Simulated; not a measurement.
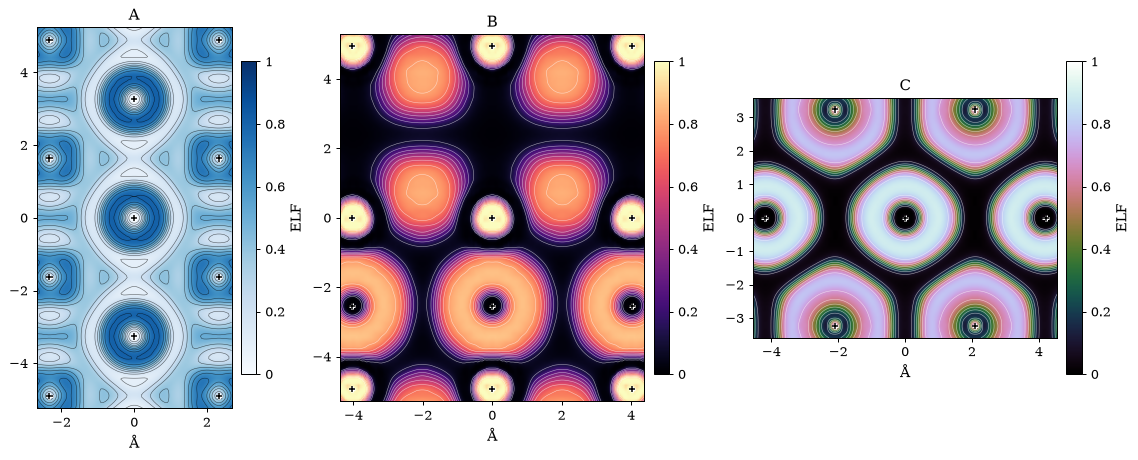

The ELF of 3 systems, each on a plane through atoms (crosses mark nuclei in the plane).

Theory: DFT r2SCAN, scalar-relativistic, plane waves, PAW.

System 1: Li₂S, the (010) plane of the conventional cell. Space group R3m; changed on purpose from its base cell (all Li atoms moved +0.062 Å, as atom 1 towards its neighbour atom 3 (S) at 2.472 A).

System 2: CsI, the (101) plane of the conventional cell. Space group P4/mmm; changed on purpose from its base cell (strain -0.080 along x and y, +0.080 along z, atoms carried along).

```
Cs I
1.0
     4.20136    0.00000    0.00000
     0.00000    4.20136    0.00000
     0.00000    0.00000    4.93204
Cs I
1 1
Direct
  0.00000 0.00000 0.00000
  0.50000 0.50000 0.50000
```

System 3: ZrOs, the (100) plane of the conventional cell. Space group Cmmm; changed on purpose from its base cell (strain -0.0200 x Voigt [0, 0, 0, 0, 1, 0], atoms carried along); computed pressure about 2 GPa in this cell; computed without spin polarisation.

```xyz
4
Lattice="-3.2304 0.0000 -3.2304 -3.2956 0.0000 3.2956 0.0000 3.2630 0.0000" Properties=species:S:1:pos:R:3 pbc="T T T"
Zr   -1.6152    1.6315   -1.6152
Zr   -1.6478    1.6315    1.6478
Os   -3.2630    0.0000    0.0326
Os    0.0000    0.0000    0.0000
```

Match each panel to its system.

Answer. Panel A is system 3, ZrOs: the plane holds Zr and Os. Panel B is system 1, Li₂S: the plane holds Li and S. Li–S (2.41 Å): the ELF peaks at about 0.90 in the valence shell of S, 0.9 Å from its nucleus, and falls to about 0 next to Li: a largely ionic contact. Panel C is system 2, CsI: the plane holds Cs and I. Cs–I (3.86 Å): the ELF peaks at about 0.80 in the valence shell of I, 1.3 Å from its nucleus, and drops to about 0.05 between the two atoms: a closed-shell, largely ionic contact.

Cost: 3 timed runs behind this (r2SCAN single point; inputs of 2 to 3 atoms) took 11 to 36 s of wall time each, on one thread of Arm Neoverse V1 or Arm Neoverse V2. Launch command: `dft run input.yaml --threads 1 --pin off --max-ram 2560MiB --backend cpu --events-out ev --progress --plain --runs-dir out`. The hosts were shared, and the program was a development build.
